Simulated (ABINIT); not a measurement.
## Run report: SnAu, positron calculation (part 1 of 2)

The run: positron calculation of SnAu (P6₃/mmc, 4 atoms in the cell). Method and program: Kohn-Sham DFT of a periodic cell, LDA, JTH PAW LDA v2.0, no spin polarisation (ABINIT 10.8.3).

The structure derives from an entry of the Crystallography Open Database.

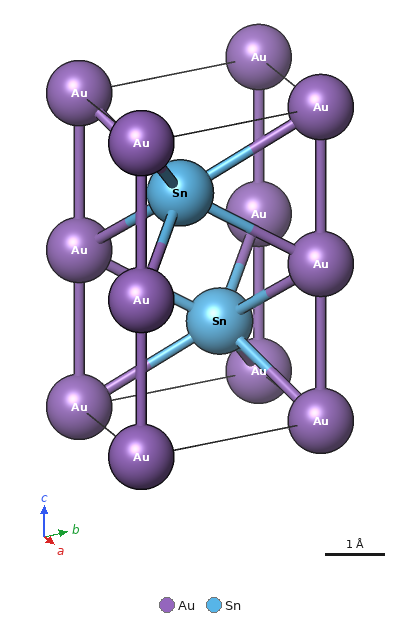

The input geometry (ball-and-stick view of the cell of the calculation, seen slightly off an axis). An atom can appear more than once, as a periodic image.

## Input
```
# Datasets
ndtset 2

# Pseudopotentials
pp_dirpath "./"
pseudos "Au.LDA_PW-JTH.xml, Sn.LDA_PW-JTH.xml"

# Structure
acell 3*1.0 Angstrom
rprim
     4.3140000000     0.0000000000     0.0000000000
    -2.1570000000     3.7360335919     0.0000000000
     0.0000000000     0.0000000000     5.5120000000
ntypat 2
znucl 79 50
natom 4
typat 1 1 2 2
xred
            0.0            0.0            1/2
            0.0            0.0            0.0
            2/3            1/3            3/4
            1/3            2/3            1/4

# Plane-wave basis
ecut 435.382180 eV
pawecutdg 32.0

# Exchange and correlation
ixc 7

# SCF cycle
nstep 80

# Output
iomode 3
prteig 0
prtebands 0
prtwf 0

# Dataset 1: electrons
kptopt1 1
ngkpt1 5 5 4
nshiftk1 1
shiftk1 0.0 0.0 0.0
nband1 30
occopt1 6
tsmear1 0.00367493
tolvrs1 1.0e-10
prtden1 1

# Dataset 2: positron in the electrons' density
positron2 1
ixcpositron2 1
getden2 1
kptopt2 0
nkpt2 1
kpt2 0.0 0.0 0.0
nband2 1
occopt2 2
occ2 1.0
posocc2 1.0
toldfe2 1.0e-7
nline2 10
nnsclo2 2
optforces2 0
optstress2 0
prtden2 0
```

Run as:
```bash
abinit run.abi > log 2>&1
```

## What the program printed
```
.Version 10.8.3 of ABINIT
 DATASET    1 : space group P6_3/m m c (#194); Bravais hP (primitive hexag.)
================================================================================
 Values of the parameters that define the memory need for DATASET  1.
     intxc =       0    ionmov =       0      iscf =      17    lmnmax =      18
     lnmax =       6     mgfft =      40  mpssoang =       3    mqgrid =    3001
     natom =       4  nloc_mem =       2    nspden =       1   nspinor =       1
    nsppol =       1      nsym =      24    n1xccc =       1    ntypat =       2
    occopt =       6   xclevel =       1
       mpw =        1846          nfft =       36000          nkpt =          15
 PAW method is used; the additional fine FFT grid is defined by:
   mgfftf=        54    nfftf =    109350
================================================================================
================================================================================

 DATASET    2 : space group P6_3/m m c (#194); Bravais hP (primitive hexag.)
================================================================================
 Values of the parameters that define the memory need for DATASET  2.
     intxc =       0    ionmov =       0      iscf =      17    lmnmax =      18
     lnmax =       6     mgfft =      40  mpssoang =       3    mqgrid =    3001
     natom =       4  nloc_mem =       2    nspden =       1   nspinor =       1
    nsppol =       1      nsym =      24    n1xccc =       1    ntypat =       2
    occopt =       2   xclevel =       1
       mpw =         919          nfft =       36000          nkpt =           1
 PAW method is used; the additional fine FFT grid is defined by:
   mgfftf=        54    nfftf =    109350
================================================================================
================================================================================

--------------------------------------------------------------------------------
------------- Echo of variables that govern the present computation ------------
--------------------------------------------------------------------------------
 -outvars: echo values of preprocessed input variables --------
            acell      1.8897261259E+00  1.8897261259E+00  1.8897261259E+00 Bohr
              amu      1.96966540E+02  1.18710000E+02
             ecut      1.60000000E+01 Hartree
           getden1          0
           getden2          1
              ixc           7
           jdtset        1    2
           kptopt1          1
           kptopt2          0
         kptrlatt        5    0    0      0    5    0      0    0    4
          kptrlen1     4.07613925E+01
          kptrlen2     3.00000000E+01
            natom           4
            nband1         30
            nband2          1
           ndtset           2
            ngfft          30      30      40
          ngfftdg          45      45      54
             nkpt1         15
             nkpt2          1
            nline1          4
            nline2         10
           nnsclo1          0
           nnsclo2          2
            nstep          80
             nsym          24
           ntypat           2
           occopt1          6
           occopt2          2
        optforces1          2
        optforces2          0
        optstress1          1
        optstress2          0
        pawecutdg      3.20000000E+01 Hartree
         positron1          0
         positron2          1
           prtden1          1
           prtden2          0
        prtebands           0
           prteig           0
            prtwf           0
            rprim      4.3140000000E+00  0.0000000000E+00  0.0000000000E+00
                      -2.1570000000E+00  3.7360335919E+00  0.0000000000E+00
                       0.0000000000E+00  0.0000000000E+00  5.5120000000E+00
           shiftk1     0.00000000E+00  0.00000000E+00  0.00000000E+00
           shiftk2     5.00000000E-01  5.00000000E-01  5.00000000E-01
          spgroup         194
           toldfe1     0.00000000E+00 Hartree
           toldfe2     1.00000000E-07 Hartree
           tolvrs1     1.00000000E-10
           tolvrs2     0.00000000E+00
           tsmear1     3.67493000E-03 Hartree
           tsmear2     1.00000000E-02 Hartree
            typat      1  1  2  2
           useylm           1
           xangst      0.0000000000E+00  0.0000000000E+00  2.7560000000E+00
                       0.0000000000E+00  0.0000000000E+00  0.0000000000E+00
                       2.1570000000E+00  1.2453445306E+00  4.1340000000E+00
                       8.1316107841E-17  2.4906890613E+00  1.3780000000E+00
            xcart      0.0000000000E+00  0.0000000000E+00  5.2080852030E+00
                       0.0000000000E+00  0.0000000000E+00  0.0000000000E+00
                       4.0761392536E+00  2.3533600953E+00  7.8121278045E+00
                       1.5366517344E-16  4.7067201906E+00  2.6040426015E+00
             xred      0.0000000000E+00  0.0000000000E+00  5.0000000000E-01
                       0.0000000000E+00  0.0000000000E+00  0.0000000000E+00
                       6.6666666667E-01  3.3333333333E-01  7.5000000000E-01
                       3.3333333333E-01  6.6666666667E-01  2.5000000000E-01
            znucl       79.00000   50.00000

================================================================================

 chkinp: Checking input parameters for consistency, jdtset=   1.

 chkinp: Checking input parameters for consistency, jdtset=   2.

================================================================================
== DATASET  1 ==================================================================

--- !DatasetInfo
iteration_state: {dtset: 1, }
dimensions: {natom: 4, nkpt: 15, mband: 30, nsppol: 1, nspinor: 1, nspden: 1, mpw: 1846, }
cutoff_energies: {ecut:  16.0, pawecutdg:  32.0, }
electrons: {nelect:   5.00000000E+01, charge:   0.00000000E+00, occopt:   6.00000000E+00, tsmear:   3.67493000E-03, }
meta: {optdriver: 0, ionmov: 0, optcell: 0, iscf: 17, paral_kgb: 0, }
...

 Exchange-correlation functional for the present dataset will be:
  LDA: Perdew-Wang 92 LSD fit to Ceperley-Alder data - ixc=7
  J.P.Perdew and Y.Wang, PRB 45, 13244 (1992)

 Real(R)+Recip(G) space primitive vectors, cartesian coordinates (Bohr,Bohr^-1):
 R(1)=  8.1522785  0.0000000  0.0000000  G(1)=  0.1226651  0.0708207  0.0000000
 R(2)= -4.0761393  7.0600803  0.0000000  G(2)=  0.0000000  0.1416414  0.0000000
 R(3)=  0.0000000  0.0000000 10.4161704  G(3)=  0.0000000  0.0000000  0.0960046
 Unit cell volume ucvol=  5.9951040E+02 bohr^3
 Angles (23,13,12)=  9.00000000E+01  9.00000000E+01  1.20000000E+02 degrees

 Coarse grid specifications (used for wave-functions):

 getcut: wavevector=  0.0000  0.0000  0.0000  ngfft=  30  30  40
         ecut(hartree)=     16.000   => boxcut(ratio)=   2.04521

 Fine grid specifications (used for densities):

 getcut: wavevector=  0.0000  0.0000  0.0000  ngfft=  45  45  54
         ecut(hartree)=     32.000   => boxcut(ratio)=   2.03585

--- Pseudopotential description ------------------------------------------------
- pspini: atom type   1  psp file is ./Au.LDA_PW-JTH.xml
 Pseudopotential format is: paw10
 basis_size (lnmax)=  6 (lmn_size= 18), orbitals=   0   0   1   1   2   2
 Spheres core radius: rc_sph= 2.50869560
 Shapefunction is SIN type: shapef(r)=[sin(pi*r/rshp)/(pi*r/rshp)]**2
 Radius for shape functions =  2.26305713
 Compensation charge density is not taken into account in XC energy/potential

- pspini: atom type   2  psp file is ./Sn.LDA_PW-JTH.xml
 Pseudopotential format is: paw10
 basis_size (lnmax)=  6 (lmn_size= 18), orbitals=   0   0   1   1   2   2
 Spheres core radius: rc_sph= 2.51086398
 Shapefunction is BESSEL type: shapef(r,l)=aa(1,l)*jl(q(1,l)*r)+aa(2,l)*jl(q(2,l)*r)
 Radius for shape functions =  1.40702157
 Compensation charge density is not taken into account in XC energy/potential

   5.86953527E+03                                ecore*ucvol(ha*bohr**3)
--------------------------------------------------------------------------------

================================================================================

--- !BeginCycle
iteration_state: {dtset: 1, }
solver: {iscf: 17, nstep: 80, nline: 4, wfoptalg: 10, }
tolerances: {tolvrs: 1.00E-10, }
...

     iter   Etot(hartree)      deltaE(h)  residm     nres2
 ETOT  1  -208.05004146600    -2.081E+02 1.695E-01 2.631E+01
 ETOT  2  -208.58446102880    -5.344E-01 3.600E-02 1.765E+01
 ETOT  3  -208.42690123570     1.576E-01 9.562E-03 5.084E+00
 ETOT  4  -208.43630223183    -9.401E-03 6.769E-03 3.297E+00
 ETOT  5  -208.41468740108     2.161E-02 3.296E-03 1.316E+00
 ETOT  6  -208.41800861515    -3.321E-03 5.711E-03 6.517E-01
 ETOT  7  -208.41847609181    -4.675E-04 8.837E-03 5.747E-01
 ETOT  8  -208.41857339679    -9.730E-05 5.240E-03 5.453E-01
 ETOT  9  -208.41834898078     2.244E-04 4.121E-03 4.733E-01
 ETOT 10  -208.41829958021     4.940E-05 1.538E-03 4.211E-01
 ETOT 11  -208.41830935375    -9.774E-06 1.097E-03 4.150E-01
 ETOT 12  -208.41756104525     7.483E-04 4.096E-04 9.032E-02
 ETOT 13  -208.41721887795     3.422E-04 2.711E-04 2.360E-02
 ETOT 14  -208.41720188405     1.699E-05 1.043E-04 6.282E-03
 ETOT 15  -208.41719614684     5.737E-06 7.077E-05 3.331E-03
 ETOT 16  -208.41721197507    -1.583E-05 8.628E-05 3.639E-04
 ETOT 17  -208.41721645252    -4.477E-06 4.754E-05 4.777E-04
 ETOT 18  -208.41721663792    -1.854E-07 7.337E-05 4.511E-04
 ETOT 19  -208.41721529089     1.347E-06 4.070E-05 6.066E-05
 ETOT 20  -208.41721586562    -5.747E-07 6.164E-05 2.313E-04
 ETOT 21  -208.41721842447    -2.559E-06 3.399E-05 1.014E-03
 ETOT 22  -208.41721643242     1.992E-06 5.044E-05 4.776E-04
 ETOT 23  -208.41721492160     1.511E-06 2.822E-05 3.161E-05
 ETOT 24  -208.41721520669    -2.851E-07 4.108E-05 2.858E-06
 ETOT 25  -208.41721553007    -3.234E-07 2.309E-05 7.239E-05
 ETOT 26  -208.41721562766    -9.759E-08 3.323E-05 1.173E-04
 ETOT 27  -208.41721556890     5.877E-08 1.871E-05 1.019E-04
 ETOT 28  -208.41721555298     1.592E-08 2.675E-05 9.716E-05
 ETOT 29  -208.41721607665    -5.237E-07 1.512E-05 2.393E-04
 ETOT 30  -208.41721518800     8.886E-07 2.156E-05 1.426E-05
 ETOT 31  -208.41721521634    -2.834E-08 1.204E-05 1.247E-06
 ETOT 32  -208.41721523794    -2.160E-08 1.721E-05 1.073E-06
 ETOT 33  -208.41721523747     4.679E-10 9.622E-06 5.642E-07
 ETOT 34  -208.41721523642     1.048E-09 1.370E-05 1.944E-07
 ETOT 35  -208.41721523598     4.370E-10 7.663E-06 7.979E-09
 ETOT 36  -208.41721523684    -8.542E-10 1.088E-05 1.995E-07
 ETOT 37  -208.41721523614     6.976E-10 7.258E-06 6.200E-09
 ETOT 38  -208.41721523617    -3.547E-11 8.631E-06 8.129E-10
 ETOT 39  -208.41721523618    -9.067E-12 7.313E-06 9.963E-10
 ETOT 40  -208.41721523618     1.222E-12 6.835E-06 2.211E-10
 ETOT 41  -208.41721523618    -1.421E-13 7.357E-06 9.304E-12

 At SCF step   41       nres2   =  9.30E-12 < tolvrs=  1.00E-10 =>converged.

 Cartesian components of stress tensor (hartree/bohr^3)
  sigma(1 1)=  6.24800752E-05  sigma(3 2)=  0.00000000E+00
  sigma(2 2)=  6.24800754E-05  sigma(3 1)=  0.00000000E+00
  sigma(3 3)=  5.31514318E-05  sigma(2 1)=  0.00000000E+00

--- !ResultsGS
iteration_state: {dtset: 1, }
comment   : Summary of ground state results
lattice_vectors:
- [  8.1522785,   0.0000000,   0.0000000, ]
- [ -4.0761393,   7.0600803,   0.0000000, ]
- [  0.0000000,   0.0000000,  10.4161704, ]
lattice_lengths: [   8.15228,    8.15228,   10.41617, ]
lattice_angles: [ 90.000,  90.000, 120.000, ] # degrees, (23, 13, 12)
lattice_volume:   5.9951040E+02
convergence: {deltae: -1.421E-13, res2:  9.304E-12, residm:  7.357E-06, diffor: null, }
etotal    :  -2.08417215E+02
entropy   :   0.00000000E+00
fermie    :   2.57345464E-01
cartesian_stress_tensor: # hartree/bohr^3
- [  6.24800752E-05,   0.00000000E+00,   0.00000000E+00, ]
- [  0.00000000E+00,   6.24800754E-05,   0.00000000E+00, ]
- [  0.00000000E+00,   0.00000000E+00,   5.31514318E-05, ]
pressure_GPa:  -1.7467E+00
xred      :
- [  0.0000E+00,   0.0000E+00,   5.0000E-01, Au]
- [  0.0000E+00,   0.0000E+00,   0.0000E+00, Au]
- [  6.6667E-01,   3.3333E-01,   7.5000E-01, Sn]
- [  3.3333E-01,   6.6667E-01,   2.5000E-01, Sn]
cartesian_forces: # hartree/bohr
- [  1.65146788E-29,   9.53475426E-30,  -0.00000000E+00, ]
- [  1.65146788E-29,   9.53475426E-30,  -0.00000000E+00, ]
- [  8.25733941E-29,  -2.86042628E-29,  -0.00000000E+00, ]
- [ -1.15602752E-28,   9.53475426E-30,  -0.00000000E+00, ]
force_length_stats: {min:   1.90695085E-29, max:   1.15995292E-28, mean:   6.03804438E-29, }
...

 Integrated electronic density in atomic spheres:
 ------------------------------------------------
 Atom  Sphere_radius  Integrated_density
    1        2.50870          9.58221291
    2        2.50870          9.58221291
    3        2.51086         11.92973453
    4        2.51086         11.92973453

================================================================================

 ----iterations are completed or convergence reached----

 Mean square residual over all n,k,spin=   29.951E-09; max=  73.565E-07
 reduced coordinates (array xred) for    4 atoms
       0.000000000000      0.000000000000      0.500000000000
       0.000000000000      0.000000000000      0.000000000000
       0.666666666667      0.333333333333      0.750000000000
       0.333333333333      0.666666666667      0.250000000000
 rms dE/dt=  4.1131E-28; max dE/dt=  1.0771E-27; dE/dt below (all hartree)
    1       0.000000000000      0.000000000000      0.000000000000
    2       0.000000000000      0.000000000000      0.000000000000
    3      -0.000000000000      0.000000000000      0.000000000000
    4       0.000000000000     -0.000000000000      0.000000000000
```

Timing: the ABINIT run behind this (4 atoms in its input) took 67 s (wall time) on one thread of Intel Xeon 6975P-C (Granite Rapids). The host was shared with other jobs, which can slow a run.
